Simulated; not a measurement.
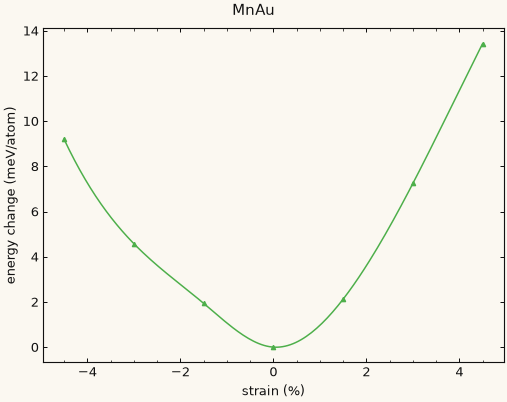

The picture above shows the energy change against strain for MnAu, space group Pm-3m (No. 221).

Structure:
```xyz
2
Lattice="3.2160 0.0000 0.0000 0.0000 3.2160 0.0000 0.0000 0.0000 3.2160" Properties=species:S:1:pos:R:3 pbc="T T T"
Mn    1.6080    1.6080    1.6080
Au    0.0000    0.0000    0.0000
```

Calculation: energy, stress and cell of a relaxed crystal along a series of strains, atoms and what the cell freedom names relaxed within the symmetry; stress is positive in compression; plane waves with PAW datasets, Γ-centred k mesh; energies extrapolated to zero smearing. Level: PBE, collinear spin, no spin-orbit coupling. The state reached is ferromagnetic.

```
       setting                      value
   wave cutoff                     420 eV
        k mesh                   14×14×14
   occupations                   Gaussian
smearing width                     0.1 eV
   strain kind    biaxial in the ab plane
  cell freedom  length and tilt of c free
```

From this curve and the settings, what does the calculation give for the volume change, c/a and stress xx at the same points?

The volume change rises from −1.09 % at strain −4.5 % to 1.81 % at 4.5 %. The c/a falls from 1.1356 at strain −4.5 % to 0.8922 at 4.5 %. The stress xx falls from 1.66 GPa at strain −4.5 % to −2.84 GPa at 4.5 %, and changes sign near 0.0 %.

```tsv
strain (%)	volume change (%)	c/a	stress xx (GPa)
-4.5	-1.09	1.1356	1.66
-3.0	-0.55	1.0897	1.06
-1.5	-0.42	1.0420	0.85
0.0	0.00	1.0000	-0.01
1.5	0.82	0.9641	-1.23
3.0	1.18	0.9259	-1.81
4.5	1.81	0.8922	-2.84
```

Caveats: the moment on Mn can depend on the start.

Wall times with 2 atoms in the input: PBE single point, 18 s; PBE cell relaxation (6 runs), 48 to 79 s each. They ran on one thread (processor not recorded). Launch command: `dft run input.yaml --threads 1 --pin off --max-ram 1331MiB --backend cpu --events-out ev --progress --plain --runs-dir out`. The times give a sense of scale, and aren't a controlled comparison. The program was a development build.
